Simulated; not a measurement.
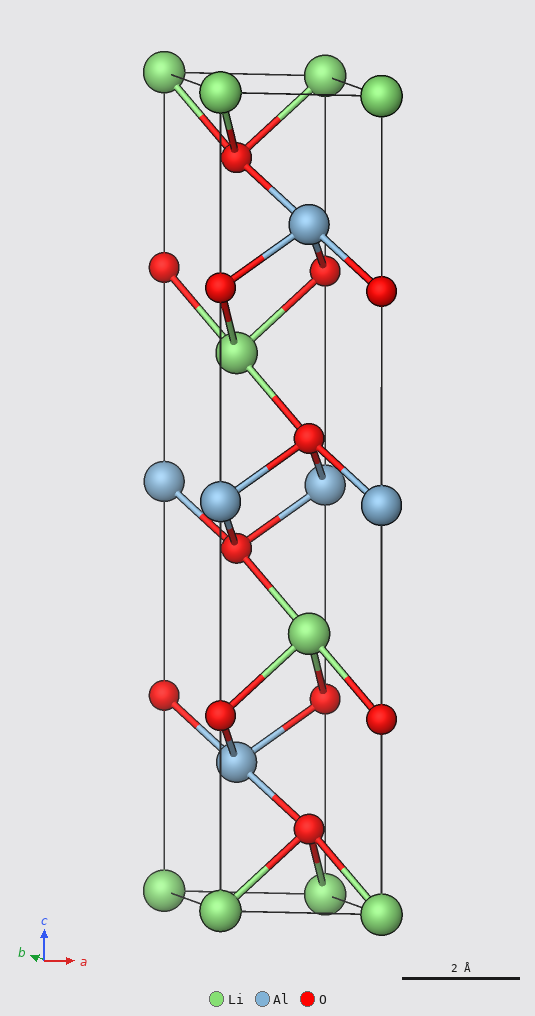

An orthographic ball-and-stick view of the structure, slightly off an axis. Thin lines show the conventional unit cell, with boundary atoms drawn in all their periodic places.

The cell is given by a = 2.79 Å, b = 2.79 Å, c = 14.12 Å, α = 90.00°, β = 90.00°, γ = 120.00°.

### Work out the formula from the picture.

LiAlO2. The cell holds 3 Li, 3 Al, 6 O, counting shared atoms by their share.

### Which of the Bravais lattices applies?

Rhombohedral (trigonal R) lattice; the crystal system is trigonal.

### How do the bonded atoms link up through the crystal?

With all bonds counted the structure is a three-dimensional framework. Leaving out the bonds to Li, what remains is AlO2 layers parallel to (001).

Starting structure: a structure listed in the Materials Project. Earlier steps of the study may have refined or changed the cell and positions. It was run through an electronic-structure code as a DFT input.

Time and hardware: the r2SCAN single point behind this (4 atoms in its input) took 9.7 s of wall time on one thread of Arm Neoverse N1, with a peak memory of 0.41 GiB. The host was shared with other jobs. The program was a development build.
